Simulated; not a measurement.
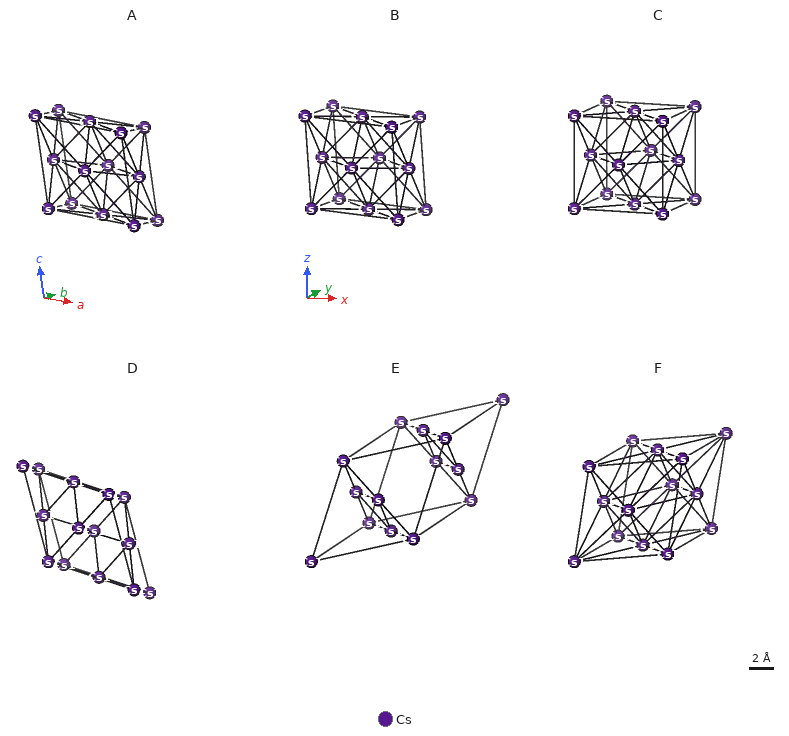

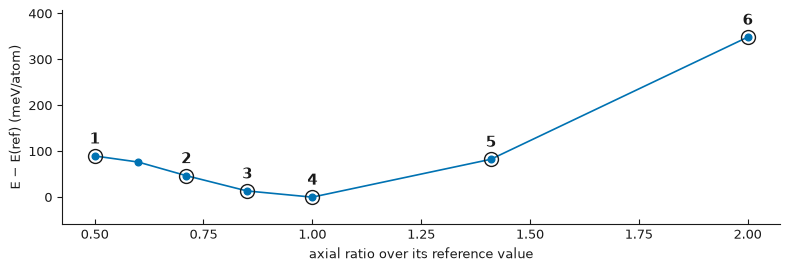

Solid Cs (Fm-3m): the ratio of the cell's length along [111] to its lengths across, counted as 1 for the reference, is changed at fixed volume (a trigonal path), with the atoms kept at their fractional coordinates. x, y and z are the Cartesian axes of the input. The frames are shuffled; the numbered points of the plot belong to them. A ball-and-stick model of the conventional cell (4 times the calculation's cell), seen slightly off an axis. Lengths and directions refer to the drawn axes.

Method: DFT PBEsol, scalar-relativistic, plane waves, PAW. Settings: plane-wave cutoff 420 eV; k-point mesh 12 × 12 × 12; occupations gaussian; smearing width 0.15 eV; no spin polarisation. Energies (free energies at the smearing named) are counted from the cell as listed in its source, which wasn't relaxed.

Question: Which frame belongs to which numbered point?

Answer: Point 1 is frame D (the relative ratio 0.50, 90 meV/atom); 2 is frame A (the relative ratio 0.71, 47 meV/atom); 3 is frame B (the relative ratio 0.85, 14 meV/atom); 4 is frame C (the relative ratio 1.00, 0 meV/atom); 5 is frame F (the relative ratio 1.41, 82 meV/atom); 6 is frame E (the relative ratio 2.00, 348 meV/atom). Of the computed points the lowest is at the relative ratio 1.00, 0 meV/atom. At the ends of the scan the energy is 90 meV/atom (0.50) and 348 meV/atom (2.00). The distortion takes the space group from Fm-3m to R-3m, except for Pm-3m at 0.50. At the relative ratio 2.00 the cell of the drawing goes a 7.897 → 8.864 Å, b 7.897 → 8.864 Å, c 7.897 → 8.864 Å, α 90.0° → 60.0°, β 90.0° → 60.0°, γ 90.0° → 60.0°.

Run times: 6 of the runs behind this (PBEsol single point) needed 2.9 to 7.8 s of wall time each (median 7.2 s), on one thread (processor not recorded). The program was a development build.
